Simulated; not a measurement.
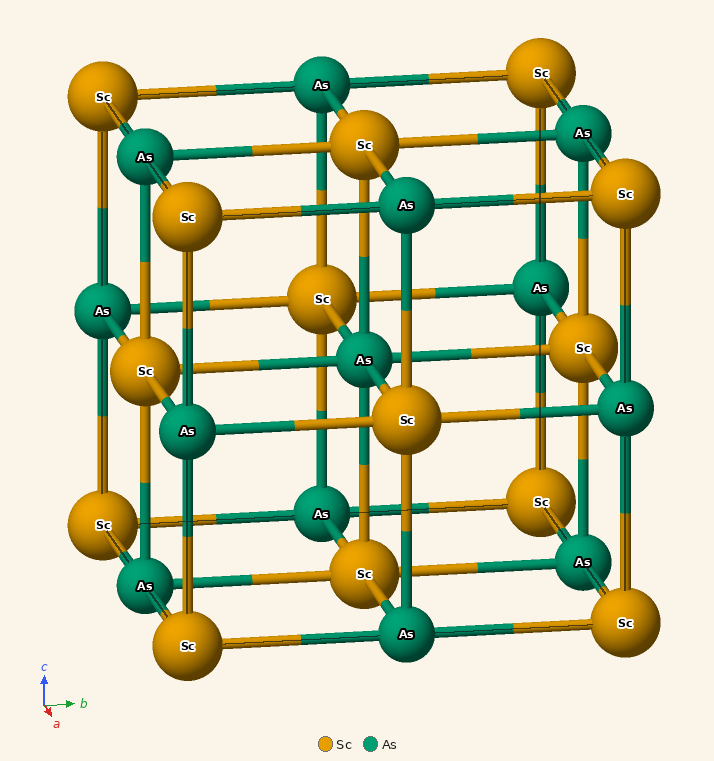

We look at a ball-and-stick model of the crystal slightly off an axis. The frame is the conventional unit cell; atoms at its boundary are shown with their periodic copies. Cell: a = 5.48 Å, b = 5.48 Å, c = 5.48 Å, α = 90.00°, β = 90.00°, γ = 90.00°.

Provenance: a structure as deposited in the Crystallography Open Database. Earlier steps of the study may have refined or changed the cell and positions. An electronic-structure calculation with the program was run on it.

Question: What structure is drawn here?

Answer: The solid is ScAs. Space group Fm-3m (No. 225), lattice face-centred cubic. Prototype: rock salt (NaCl type). In the cell are 4 Sc, 4 As, which makes 4 formula units. Around each Sc lie six As in an octahedral arrangement at about 2.7 Å. Each As atom has six Sc in an octahedral arrangement at about 2.7 Å around it. The bonds build a three-dimensional framework.

Electronic-structure method: DFT PBE, scalar-relativistic, plane waves, PAW. Parameters: plane waves up to 420 eV, k-points about 0.14 Å⁻¹ apart, Gaussian smearing of 0.1 eV, no spin polarisation.

Question: Does it come out as a metal, or with a gap?

Answer: No gap: in this calculation bands cross the Fermi level.

Question: List the Bader charges.

Answer: Sc +1.58 e; As -1.58 e.

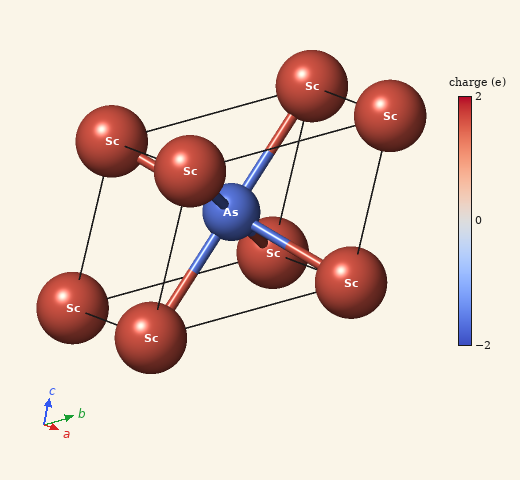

The atoms coloured by those charges. The run's cell of 2 atoms is drawn, so axes and origin can differ from the first picture.

Question: Is this an equilibrium geometry for the method given?

Answer: Yes. All forces vanish to within 0.01 eV/Å. The pressure is 0.0 GPa, close to zero.

The PBE single point behind this (2 atoms in its input) took 19 s of wall time on one thread of AMD EPYC 7B13 (Zen 3), with a peak memory of 0.47 GiB. Launch command: `dft run input.yaml --threads 1 --pin off --max-ram 2560MiB --backend cpu --events-out ev --progress --plain --runs-dir out`. The host was shared, and the program was a development build.
